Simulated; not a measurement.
AgAu

The calculation's input:

```
crystal:
  lattice:
    - [2.9351665953, 0.0, 0.0]
    - [-1.4675832977, 2.5419288359, 0.0]
    - [0.0, 0.0, 4.69690505]
  atoms:
    - { symbol: Au, position: [0.6666666667, 0.3333333333, 0.0] }
    - { symbol: Ag, position: [0.0, 0.0, 0.5] }
hamiltonian:
  xc: pbe0
  pseudopotentials: { kind: paw }
kpoints:
  mp_grid: { grid: [6, 6, 3] }
scf:
  occupations: { method: fermi_dirac, width: 0.05 }
  n_extra_bands: 6
output:
  forces: true
  stress: true
  eigenvalues: true
  dos: { projected: true, de: 0.05 }
  write_density: true
  write_potential: true
  elf: true
  volumetric_format: npy
```

Run with:

```sh
dft run input.yaml --threads 2 --pin off --max-ram 5632MiB --backend cpu --events-out ev --progress --plain --runs-dir out
```

Below, planes, directions and counts refer to the conventional cell (a = 2.94 Å, b = 2.94 Å, c = 4.70 Å, α = 90.00°, β = 90.00°, γ = 120.00°).

Space group P-6m2; a structure from a database of computed crystals, not necessarily the ambient phase; computed pressure about 3 GPa in this cell.

Theory: Kohn-Sham DFT of a periodic cell, PBE0, built-in PAW.

Question: Predict the valence pseudo-density and electron localisation function between the atoms.

Answer: Ag–Au (2.90 Å): ρ at the midpoint is about 0.24 e/Å³; the ELF is about 0.15 at the midpoint (no localised pair shows between them).

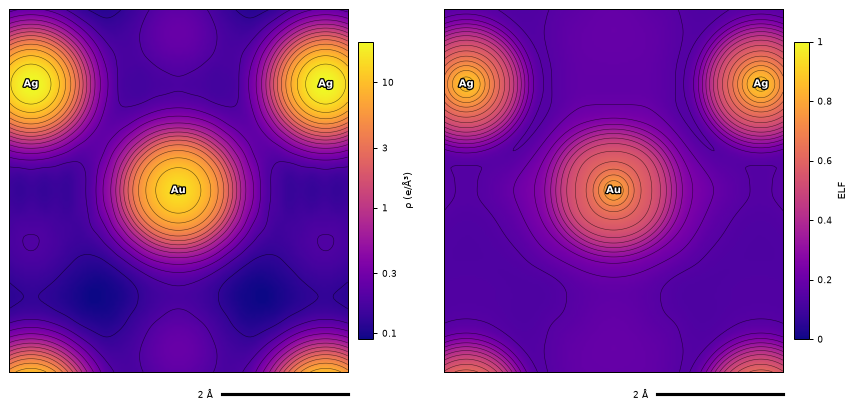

Computed valence pseudo-density and electron localisation function on the (110) plane of the conventional cell, in this order. 

Core electrons are frozen (PAW), and the valence fields are smoothed inside the atomic spheres.

Cost: the run behind this (2 atoms in its input) needed 16 s of wall time on 2 threads of Arm Neoverse V1, with a peak memory of 0.82 GiB. The host was shared with other jobs. The program was a development build.
